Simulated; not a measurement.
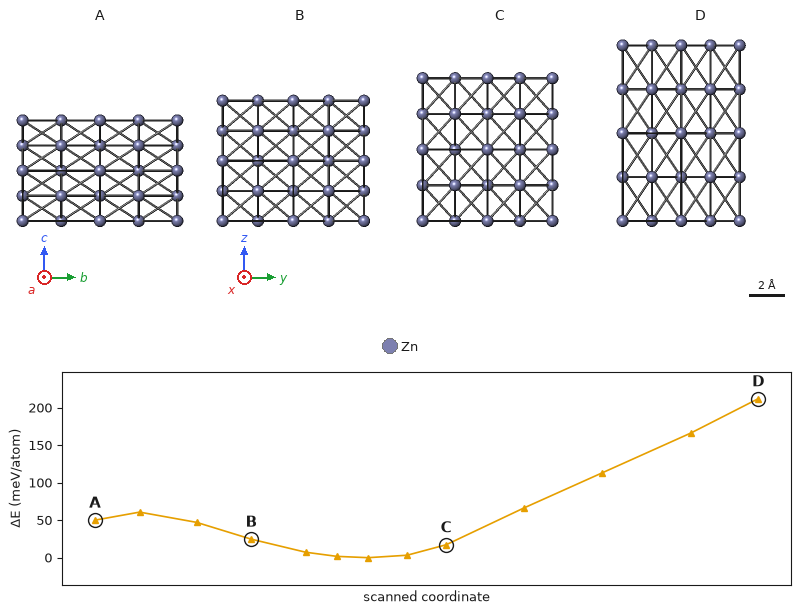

A scan of a crystal of Zn (Fm-3m) along one coordinate. x, y and z are the Cartesian axes of the input. Style: ball-and-stick. Shown: the conventional cell (4 times the calculation's cell), repeated 1 × 2 × 2 with one cell outlined, along the a axis. Lengths and directions refer to the drawn axes.

The calculation used DFT PBEsol, scalar-relativistic, plane waves, PAW. Set-up: plane-wave cutoff 420 eV; k-point mesh 22 × 22 × 22; occupations gaussian; smearing width 0.15 eV; no spin polarisation. Energies (free energies at the smearing named) are counted from the cell as listed in its source, which wasn't relaxed.

Question: What is being scanned?

Answer: The ratio of the cell's length along z to its lengths across, counted as 1 for the reference, is changed at fixed volume (a tetragonal or Bain path), with the atoms kept at their fractional coordinates. In the frames the relative ratio is 0.65 (A), 0.85 (B), 1.10 (C), 1.50 (D). The lowest computed point lies at the relative ratio 1.00 (0.0 meV/atom). A local maximum lies at 0.707 (60.8 meV/atom). The end points stand at 50.1 meV/atom (0.65) and 211.9 meV/atom (1.50). The unrelaxed reference is under a pressure of −5.1 GPa. The distortion takes the space group from Fm-3m to I4/mmm, except for Im-3m at 0.707. At the relative ratio 1.50 the cell of the drawing goes a 3.930 → 3.433 Å, b 3.930 → 3.433 Å, c 3.930 → 5.149 Å.

Time and hardware: 13 of the runs behind this (PBEsol single point) needed 2.3 to 6.8 s of wall time each (median 6.1 s), on one thread (processor not recorded). The program was a development build.
